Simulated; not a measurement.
System: Al₂Ru, space group I4/mmm (No. 139).

Starting cell:
```xyz
9
Lattice="3.1214 -3.1214 0.0000 1.5607 -1.5607 -4.2116 6.2427 3.1214 0.0000" Properties=species:S:1:pos:R:3 pbc="T T T"
Al    3.1214   -3.1214   -2.8716
Al    6.2427   -3.1214   -2.8716
Al    6.2427    0.0000   -2.8716
Al    1.5607   -1.5607   -1.3399
Al    4.6820   -1.5607   -1.3399
Al    4.6820    1.5607   -1.3399
Ru    0.0000    0.0000    0.0000
Ru    3.1214    0.0000    0.0000
Ru    6.2427    0.0000    0.0000
```

Computed with an electronic-structure code: one atom of a crystal moved along a line, all else fixed, by plane-wave density functional theory with PAW datasets, free energies less that of the undisturbed cell; scalar-relativistic. Level: PBEsol, no spin polarisation.

- wave cutoff: 420 eV
- k mesh: 12×12×12
- occupations: Gaussian
- smearing width: 0.15 eV
- k shift: (0, 0, 0) (mesh steps)
- start: relaxed
- moved atom: 7
- direction: (0, 0, −1) (Cartesian unit vector)

Predict the energy change against displacement. The displacement takes the values −0.2000, −0.0667, 0.0000, 0.1333 Å.

The energy rises on both sides of the starting structure, which is therefore the lowest of these points. The energy change is 0.2011 eV/cell at displacement −0.2000 Å and 0.0885 eV/cell at 0.1333 Å; the lowest computed point is at displacement 0.0000 Å (0.0000 eV/cell), and no other minimum shows.

```tsv
displacement (Å)	energy change (eV/cell)
-0.2000	0.2011
-0.0667	0.0220
0.0000	0.0000
0.1333	0.0885
```

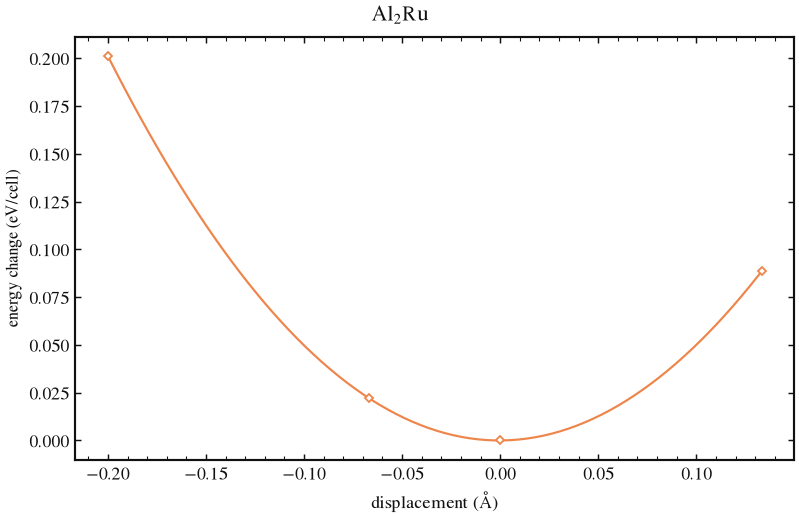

Timing: 4 of the runs behind this (PBEsol single point; inputs of 9 atoms) took 28 to 99 s of wall time each, on 1 to 2 threads of Intel Xeon Platinum 8375C (Ice Lake) or Intel Xeon Platinum 8488C (Sapphire Rapids). Launch command of the longest: `dft run input.yaml --threads 1 --pin off --max-ram 2560MiB --backend cpu --events-out ev --progress --plain --runs-dir out`. The hosts were shared with other jobs. The program was a development build.
